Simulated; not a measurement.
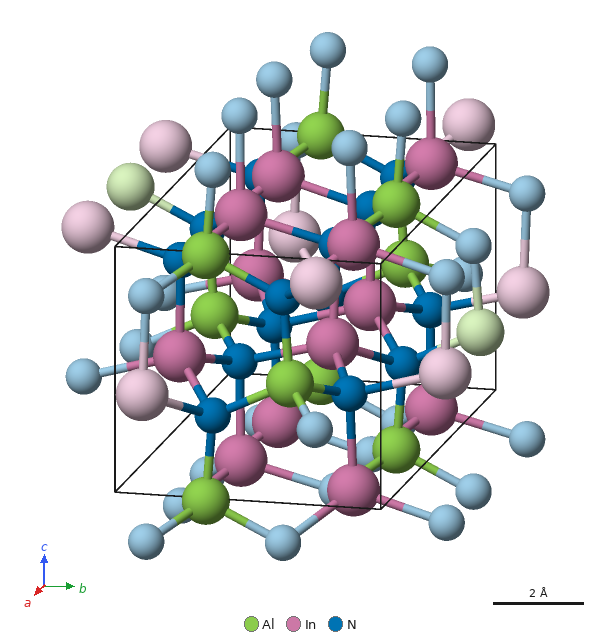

The figure gives a ball-and-stick picture of the atoms, viewed slightly off an axis. The wireframe shows the conventional unit cell. Bonded atoms from the next cells complete the picture, in fainter colours.

The lattice constants are a = 10.599 Å, b = 6.100 Å, c = 5.665 Å, α = 90.00°, β = 90.00°, γ = 90.00°.

The composition is AlIn₂N₃.

Question: Which of the Bravais lattices applies?

Answer: Base-centred orthorhombic.

Question: How many neighbours does Al have, and of what kind?

Answer: Each Al has four N in a tetrahedral arrangement at about 2.0 Å.

Question: Describe the environment of the In atoms.

Answer: Each In has four N in a tetrahedral arrangement at about 2.2 Å.

Question: What is the topology of the bonding, in broad terms?

Answer: The bonds build a three-dimensional framework.

The initial geometry was a structure listed in the Materials Project. Later steps of the study changed the cell or its atoms. The atoms were relaxed in a fixed cell with DFT PBE, scalar-relativistic, plane waves, PAW.

At this level of theory the run's own cell isn't at rest (stretched, at -10 GPa), so its distances can differ from those at equilibrium, the more so the softer the solid.

The PBE relaxation behind this (12 atoms in its input) took 2 min of wall time on 2 threads of Arm Neoverse V1, with a peak memory of 0.7 GiB. Launch command: `dft run input.yaml --threads 2 --pin off --max-ram 5120MiB --backend cpu --events-out ev --progress --plain --runs-dir out`. The host was shared, and the program was a development build.
